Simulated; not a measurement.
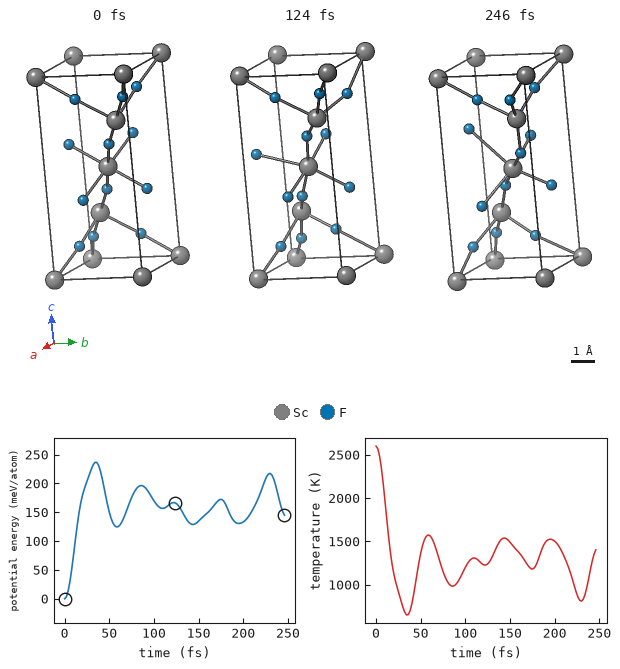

Molecular dynamics of a 16-atom cell of ScF₃ (set up in R-3c), 246 fs long. Frames and the history of the run. A ball-and-stick model of the reduced simulation cell, seen slightly off an axis. Bonds to atoms that aren't drawn are left out. Lengths and directions refer to the drawn axes.

Level of theory: DFT PBE, scalar-relativistic, plane waves, PAW. Set-up: plane-wave cutoff 420 eV; k-point mesh 2 × 2 × 2; Fermi-Dirac smearing 0.224 eV; volume 1.1 times that of the reference crystal; constant energy (NVE); velocities drawn for 2600 K; time step 2 fs.

Question: Describe the run.

Answer: The mean temperature in the second half is 1298 K (standard deviation 201 K). The first frame carries almost no forces, so kinetic energy first flows into potential energy: the temperature drops from 2600 to 652 K within 34 fs, and without a thermostat its mean stays below the start. The potential energy in the second half lies on average 158 meV per atom above the first frame. The mean pressure there is −3.1 GPa. Root-mean-square distances from the starting positions over the second half, with the common drift of all atoms taken out: F 0.47 Å, Sc 0.16 Å. Against the typical shortest distance between atoms in the first frame, about 2.1 Å these are large excursions, but over 246 fs one can't yet tell strong vibration from the start of diffusion.

The run took 120 s on 4 threads of Intel(R) Xeon(R) 6975P-C (Granite Rapids), with other jobs on the host, peak memory 0.85 GiB.
